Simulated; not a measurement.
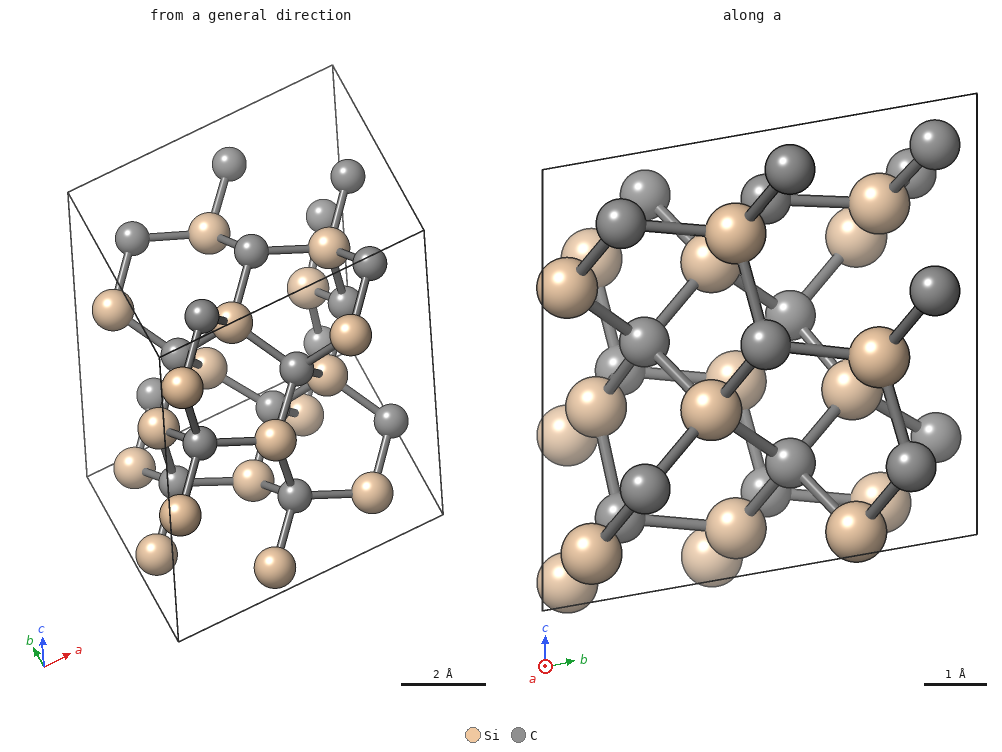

The structure above is drawn in ball-and-stick style and viewed from a general direction and along the a axis. Atoms at the boundary of the simulation cell (the box) are drawn once for each face, edge or corner they touch.

The lattice constants are a = 7.378 Å, b = 7.378 Å, c = 7.378 Å, α = 77.90°, β = 77.90°, γ = 77.90°.

The composition is Si$_{18}$C$_{17}$.

> To which lattice type does it belong?

Rhombohedral (trigonal R) lattice; the crystal system is trigonal.

> What lies around C?

Four Si in a tetrahedral arrangement at about 1.9 Å.

> Describe the connectivity.

The bonds build a three-dimensional framework.

Origin of the cell: a structure listed in the Materials Project, repeated into a supercell with a point defect put in. The atoms were relaxed in a fixed cell with the program, DFT PBE, scalar-relativistic, plane waves, PAW.

The PBE relaxation behind this (35 atoms in its input) took 66 s of wall time on 4 threads of Arm Neoverse V1, with a peak memory of 1.1 GiB. The host was shared with other jobs. The program was a development build.
